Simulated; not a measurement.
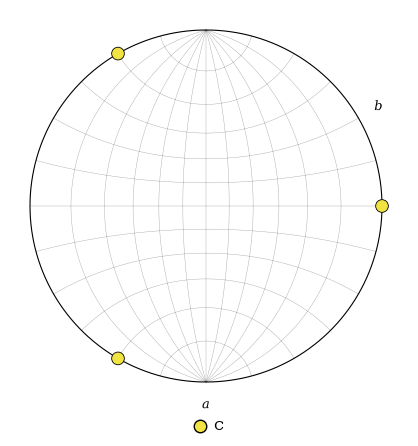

For C, the geometry relaxed with the program, DFT PBE+D3(BJ), scalar-relativistic, plane waves, PAW: directions from one carbon atom at (1/3, 2/3, 0) to its bonded neighbours, in stereographic projection down c (filled: above the plane of the page or in it, open: below). All values are computed from the atomic coordinates in the standard setting (tolerance 0.002 Å).

Neighbours are counted up to 1.76 Å for C.

```
C
1.0
     2.46473    0.00000    0.00000
    -1.23236    2.13452    0.00000
     0.00000    0.00000    3.57450
C
2
Direct
  0.33333 0.66667 0.00000
  0.66667 0.33333 0.00000
```

> How many neighbours are there, and at what angles?

3: 3 C at 1.42 Å. Angles between bonds: 120° (3×).

> What is the site's symmetry in the crystal?

Point group -6m2 (D3h), order 12: one −6 axis, three twofold axes, four mirror planes. In P6/mmm (No. 191) this is Wyckoff position 2c.

A run of the PBE+D3(BJ) cell relaxation behind this (2 atoms in its input) took 27 s of wall time on 4 threads of AMD EPYC 7B13 (Zen 3), with a peak memory of 0.42 GiB. The host was shared, so the time is rough. The program was a development build.
